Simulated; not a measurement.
A series of calculations on Ga₂Os

**1. Relaxation**

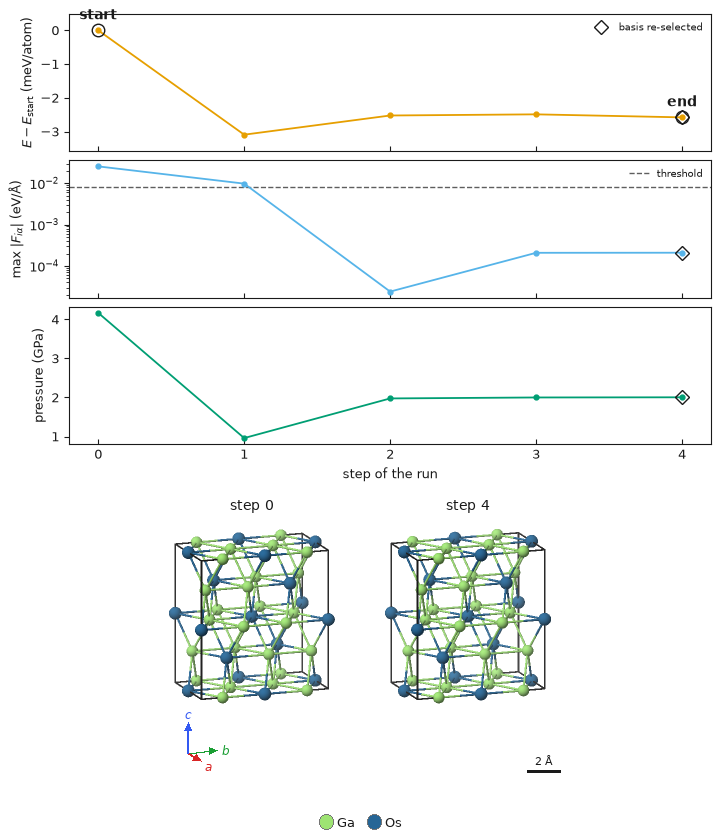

First and last geometry of a relaxation of solid Ga$_{2}$Os (set up in Fddd), with the history of the run. The picture is a ball-and-stick view of the conventional cell (4 times the calculation's cell), seen slightly off an axis. Lengths and directions refer to the drawn axes.

Case: relaxed at 2 GPa.

Computed with an electronic-structure code, DFT r2SCAN, scalar-relativistic, plane waves, PAW. Settings: plane-wave cutoff 500 eV; k-point mesh 8 × 8 × 8; occupations gaussian; smearing width 0.02 eV; target pressure 2 GPa; no spin polarisation; cell and atoms relaxed; force threshold 0.008 eV/Å; at most 50 steps.

**What do the curves and the structures tell?**

It converged. No atom moves by more than 0.005 Å relative to the cell. Cell: a 4.688 → 4.702 Å (+0.3 %), b 8.204 → 8.219 Å (+0.2 %), c 8.649 → 8.688 Å (+0.5 %). Volume +0.9 %. Some distances before and after: Ga–Os 2.551 → 2.562 Å, Ga–Ga 2.556 → 2.565 Å, Ga–Ga 2.708 → 2.717 Å, Ga–Os 2.717 → 2.723 Å. The space group stays Fddd (No. 70). The energy falls by 2.6 meV per atom in 3 accepted moves (4 points after the start). With the target pressure of 2 GPa, the enthalpy E + pV changes by −1.0 meV per atom. Largest force component: 0.026 eV/Å at the start, 0.00021 eV/Å at the end. The pressure goes from 4.17 to 2.01 GPa. The SCF was repeated once at an unchanged geometry on a basis and grid sized afresh for the cell, which shifted the energy by 0.1 meV per atom at most. The run took 3.8 min on 1 thread of Arm Neoverse V2, with other jobs on the host, peak memory 0.89 GiB.

**2. Relaxation**

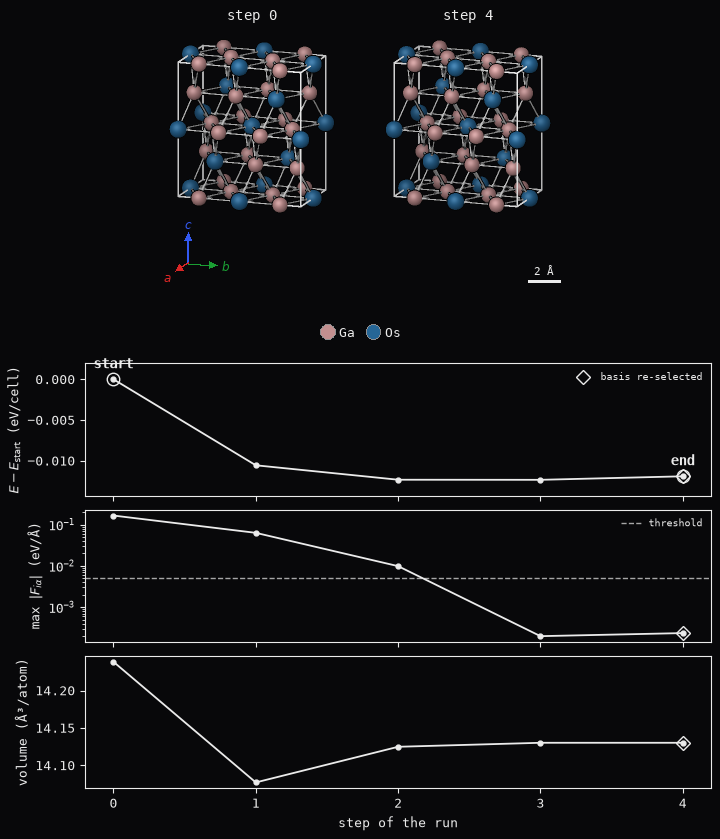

First and last geometry of a relaxation of crystalline Ga2Os (set up in Fddd), with the history of the run. The picture is a ball-and-stick view of the conventional cell (4 times the calculation's cell), seen slightly off an axis. Lengths and directions refer to the drawn axes.

Theory: DFT r2SCAN, scalar-relativistic, plane waves, PAW. Set-up: plane-wave cutoff 500 eV; k-point mesh 8 × 8 × 8; occupations gaussian; smearing width 0.02 eV; no spin polarisation; cell and atoms relaxed; force threshold 0.005 eV/Å; at most 80 steps.

Did the run converge, and what did it change?

It converged. The energy falls by 11.9 meV per cell of the calculation in 3 accepted moves (4 points after the start). Largest force component: 0.17 eV/Å at the start, 0.00023 eV/Å at the end. The pressure goes from −1.49 to 0.00 GPa. At 1 point the geometry stayed and the basis and grid were re-selected for the new cell (energy shift of 0.4 meV per cell of the calculation at most each time). The largest moves relative to the cell, 0.022 Å, are those of Ga atoms. Os stays in place. Cell: a 4.740 → 4.718 Å (−0.5 %), b 8.242 → 8.257 Å (+0.2 %), c 8.747 → 8.705 Å (−0.5 %). Volume −0.8 %. Near-neighbour distances that change, for instance: Ga–Ga 2.802 → 2.764 Å, Ga–Os 2.720 → 2.747 Å, Ga–Ga 2.595 → 2.572 Å, Ga–Os 2.753 → 2.734 Å. The space group stays Fddd (No. 70).

```tsv
step	E − E(0), meV/atom	largest force component, eV/Å	pressure, GPa	volume, Å³/atom	note
0	0.00	0.1663	-1.49	14.238	
1	-1.76	0.0633	0.77	14.077	
2	-2.05	0.0099	0.09	14.125	
3	-2.06	0.0002	0.00	14.130	
4	-1.98	0.0002	0.00	14.130	same geometry, new basis
```

**3. A change**

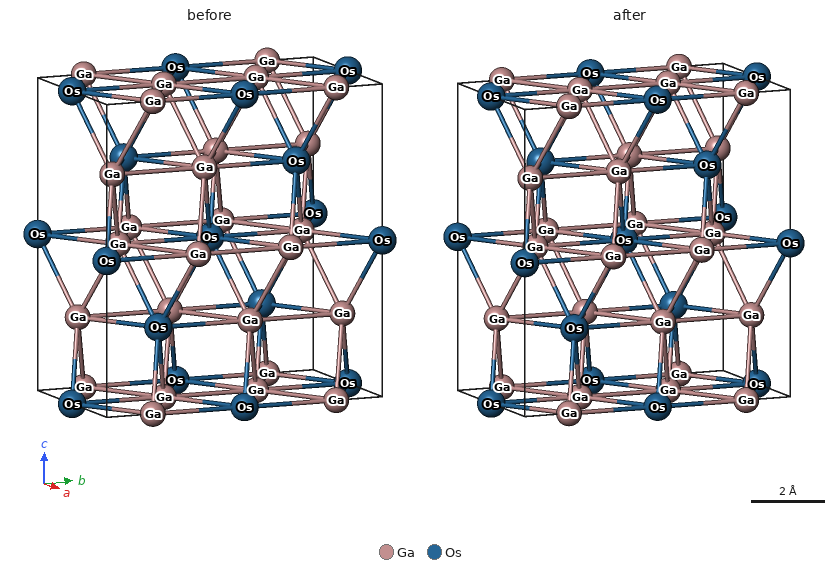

Left: solid Ga₂Os (set up in Fddd). Right: the same structure after one change, at the same scale. The picture is a ball-and-stick view of the conventional cell (4 times the calculation's cell), seen slightly off an axis. Lengths and directions refer to the drawn axes.

These are results of DFT r2SCAN, scalar-relativistic, plane waves, PAW, not measurements. Settings: plane-wave cutoff 500 eV; k-point mesh 8 × 8 × 8; occupations gaussian; smearing width 0.02 eV; no spin polarisation.

The crystal is put under a hydrostatic pressure of 20 GPa. Cell and atoms are relaxed at that pressure.

Q: What does the change do?

A: Cell: a 4.718 → 4.592 Å (−2.7 %), b 8.257 → 7.953 Å (−3.7 %), c 8.705 → 8.548 Å (−1.8 %). Volume −7.9 %. The largest moves relative to the cell, 0.008 Å, are those of Ga atoms. Os stays in place. Among the bonded contacts that change: Ga–Ga 2.764 → 2.645 Å, Ga–Os 2.747 → 2.654 Å, Ga–Os 2.734 → 2.650 Å, Ga–Ga 2.725 → 2.654 Å. The space group stays Fddd (No. 70). Energy change: +64.6 meV per atom. Pressure: 0.0 GPa before, 20.0 GPa after.
